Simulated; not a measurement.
**Single-point calculation, with input and output: BaTiO₃ (part 2 of 2)**

The same run, continued: BaTiO₃ (slab, 15 atoms in the cell); DFT PBEsol, scalar-relativistic, plane waves, PAW, no spin polarisation; cutoff 420 eV, 7×7×1 k-mesh, Gaussian smearing of 0.05 eV. The structure derives from an entry of the Crystallography Open Database. It belongs to a series of runs on one base structure; here: (1 0 0) slab cut from the bulk.

Output, continued:
```
  k-point 0: bands = ["-53.5225", "-53.5105", "-53.4452", "-30.0316", "-29.9037", "-29.8544", "-29.8544", "-29.8263", "-29.8263", "-29.7771", "-29.7524", "-29.7524", "-23.0031", "-21.8352", "-21.5336", "-14.4504", "-14.2118", "-13.6479", "-13.6011", "-13.4292", "-13.3509", "-13.2154", "-12.7566", "-12.5961", "-8.2329", "-7.9496", "-7.9496", "-7.0150", "-7.0150", "-6.8981", "-6.7340", "-6.7340", "-6.4684", "-1.0445", "-0.1790", "-0.0809", "-0.0809", "0.2591", "0.2591", "0.5991", "0.7602", "0.7862", "0.7862", "0.9648", "0.9648", "1.0924", "1.1790", "1.3774", "1.3774", "1.5683", "1.6013", "1.6013", "2.0860", "2.1508", "2.1508", "2.1763", "2.4525", "2.4525", "2.9300", "2.9300", "4.4991", "4.5791", "4.7281", "4.7281", "4.9716", "5.1308", "5.3964", "5.3964", "6.0560", "6.0560", "6.1805", "6.8039", "6.8048", "6.8537", "6.8740"]
  k-point 1: bands = ["-53.5223", "-53.5103", "-53.4450", "-30.0311", "-29.9030", "-29.8655", "-29.8539", "-29.8378", "-29.8258", "-29.7765", "-29.7624", "-29.7520", "-22.9871", "-21.8134", "-21.5124", "-14.3735", "-14.1810", "-13.6480", "-13.5852", "-13.4098", "-13.3632", "-13.1898", "-12.7322", "-12.6570", "-8.2466", "-7.9206", "-7.9202", "-6.9955", "-6.9765", "-6.9327", "-6.7010", "-6.6925", "-6.5075", "-1.0941", "-0.3703", "-0.1560", "-0.0754", "-0.0455", "0.0237", "0.2364", "0.4286", "0.6442", "0.6634", "0.7433", "0.8119", "1.1337", "1.1903", "1.2657", "1.3542", "1.4482", "1.5553", "1.7820", "1.8176", "1.9319", "2.0237", "2.1295", "2.2914", "2.3397", "2.6129", "2.6478", "4.7385", "4.9096", "4.9708", "5.0507", "5.3007", "5.3856", "5.4107", "5.5112", "6.0630", "6.0829", "6.2548", "6.9812", "7.1451", "7.2066", "7.2367"]
  k-point 2: bands = ["-53.5219", "-53.5099", "-53.4445", "-30.0300", "-29.9016", "-29.8905", "-29.8637", "-29.8529", "-29.8247", "-29.7846", "-29.7750", "-29.7511", "-22.9507", "-21.7636", "-21.4638", "-14.2731", "-14.1419", "-13.6455", "-13.5155", "-13.4079", "-13.3376", "-13.0865", "-12.7846", "-12.6432", "-8.2591", "-7.8724", "-7.8525", "-7.0044", "-6.9445", "-6.8868", "-6.6448", "-6.5950", "-6.5795", "-1.2117", "-0.9282", "-0.7483", "-0.6935", "-0.3443", "-0.1536", "-0.0594", "-0.0341", "0.1089", "0.2755", "0.5409", "0.5433", "0.7773", "0.8366", "1.0859", "1.2380", "1.3640", "1.4377", "1.5481", "1.6233", "1.8554", "1.9558", "1.9782", "2.2190", "2.3077", "2.3477", "2.3753", "4.7811", "5.4237", "5.6721", "5.7233", "5.7348", "5.8026", "5.9390", "6.0720", "6.1310", "6.2734", "6.3634", "7.3104", "7.5436", "7.5738", "7.9415"]
  k-point 9: bands = ["-53.5208", "-53.5086", "-53.4432", "-30.0269", "-29.9070", "-29.9069", "-29.8979", "-29.8807", "-29.8805", "-29.7998", "-29.7997", "-29.7711", "-22.8568", "-21.6421", "-21.3428", "-13.7796", "-13.5426", "-13.4690", "-13.3742", "-13.2824", "-13.2671", "-12.6996", "-12.5652", "-12.5344", "-8.5037", "-8.4772", "-8.3879", "-7.5745", "-7.5043", "-7.4281", "-7.1377", "-7.0575", "-6.7547", "-1.7209", "-1.6194", "-1.2487", "-1.1435", "-1.1202", "-1.0815", "-0.8874", "-0.6816", "-0.4319", "-0.0885", "-0.0016", "0.0158", "0.2115", "0.2460", "0.3447", "0.7268", "0.7399", "1.3870", "1.8815", "1.9927", "2.2487", "2.3407", "2.3736", "2.4718", "2.5557", "2.5913", "3.5021", "6.3326", "6.3879", "6.5609", "6.6074", "6.7049", "6.7417", "6.8456", "6.8509", "6.8596", "7.1969", "7.4931", "7.7418", "8.5484", "8.6426", "9.2061"]
```

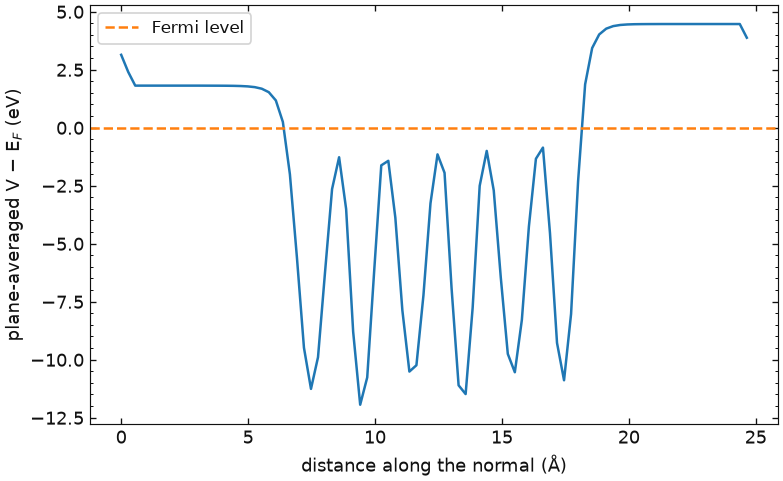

Plane average of the electrostatic potential energy of an electron across the cell, from the Fermi level. The vacuum level lies 4.47 eV above the Fermi level on the upper side and 1.81 eV on the lower.

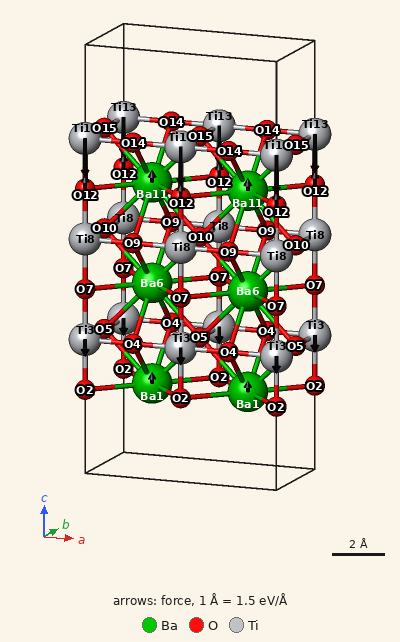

Forces on the atoms as black arrows (ball-and-stick view of the 2 × 1 repeat of the cell, with the vacuum cut short, seen slightly off an axis; atoms are numbered from 1 in the order of the input); the smallest are left out. The largest act on Ti13 (2.35 eV/Å); Ti3 (1.06 eV/Å); O12 (0.86 eV/Å); Ba11 (0.77 eV/Å). The geometry is not a stationary point of this energy.

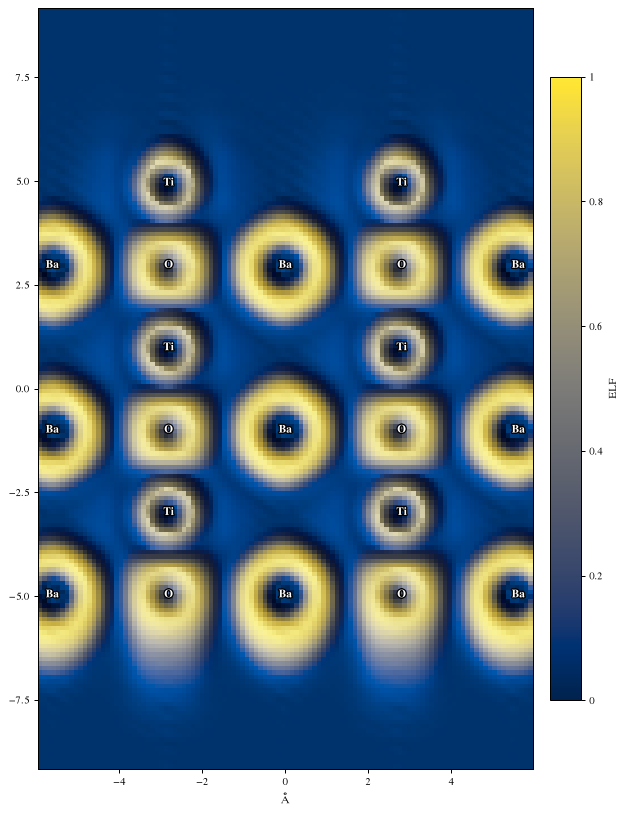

Electron localisation function on the (110) plane of the calculation cell, a cut from vacuum to vacuum. Atoms in the plane: Ba, O and Ti. Ti–O (1.98 Å): the ELF is about 0.25 at the midpoint. Ba–O (2.81 Å): the ELF is about 0.15 at the midpoint (ionic bonding with no shared pair). The strong features right at Ba and Ti lie inside the PAW spheres (semicore, d or f shells) and say nothing about bonding. The fields are those of the smooth PAW valence density.

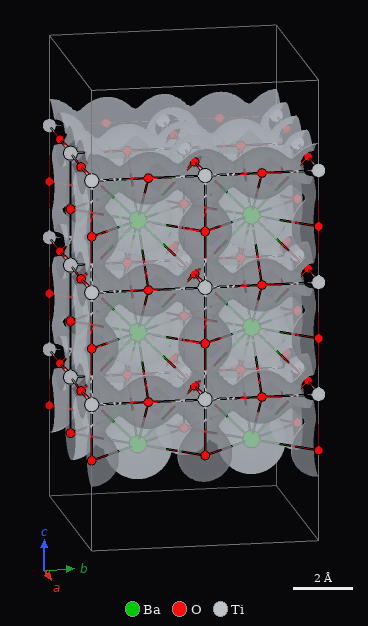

Isosurface of the valence pseudo-density at 0.4 e/Å³ (grey), seen slightly off an axis. Sticks mark near contacts. At this value the density is joined into sheets; it holds about 80 % of the electrons treated as valence (semicore included). It is pinched off along the Ba–O (2.81 Å) contacts. On the grid the lowest density along these lines, outside the cores, is 0.68 e/Å³ (Ti–O, 1.98 Å) and 0.18 e/Å³ (Ba–O, 2.81 Å).

The run was set up as follows.

The input:
```yaml
crystal:
  lattice:
    - [3.9698693943, 0.0, 0.0]
    - [0.0, 3.9698693943, 0.0]
    - [0.0, 0.0, 24.9246734857]
  atoms:
    - { symbol: Ba, position: [0.5, 0.5, 0.30090665] }
    - { symbol: O, position: [0.0, 0.0, 0.30090665] }
    - { symbol: Ti, position: [0.0, 0.0, 0.38054399] }
    - { symbol: O, position: [0.5, 0.0, 0.38054399] }
    - { symbol: O, position: [0.0, 0.5, 0.38054399] }
    - { symbol: Ba, position: [0.5, 0.5, 0.46018133] }
    - { symbol: O, position: [0.0, 0.0, 0.46018133] }
    - { symbol: Ti, position: [0.0, 0.0, 0.53981867] }
    - { symbol: O, position: [0.5, 0.0, 0.53981867] }
    - { symbol: O, position: [0.0, 0.5, 0.53981867] }
    - { symbol: Ba, position: [0.5, 0.5, 0.61945601] }
    - { symbol: O, position: [0.0, 0.0, 0.61945601] }
    - { symbol: Ti, position: [0.0, 0.0, 0.69909335] }
    - { symbol: O, position: [0.5, 0.0, 0.69909335] }
    - { symbol: O, position: [0.0, 0.5, 0.69909335] }
basis:
  ecutwfc: 420
kpoints:
  mp_grid: { grid: [7, 7, 1] }
hamiltonian:
  xc: pbesol
scf:
  occupations: { method: gaussian, width: 0.05 }
output:
  forces: true
  stress: true
  eigenvalues: true
  write_density: true
  write_potential: true
  elf: true
  volumetric_format: npy
efield:
  axis: 3
  dipole_correction: true
  ramp_width: 0.04
```

Launch command:
```bash
dft run input.yaml --threads 2 --pin off --max-ram 5120MiB --backend cpu --events-out ev --progress --plain --runs-dir out
```

Results in brief:

```csv
quantity,value
outcome,converged
electrons treated,120
free energy,−30080.0089 eV
"vacuum level above the Fermi level, top face",4.47 eV
"vacuum level above the Fermi level, bottom face",1.81 eV
Fermi energy,4.002 eV
gap on the k-point mesh,1.00 eV
vacuum level above the Fermi level (upper face),4.47 eV
largest force (length of the vector),2.346 eV/Å
hardware,"2 threads of Arm Neoverse V1, 24 GiB of memory available, shared host"
wall time,34 s (CPU time 65 s)
peak memory,0.8 GiB
```

The program warns: the exchange-correlation potential is rough where the density is thin.
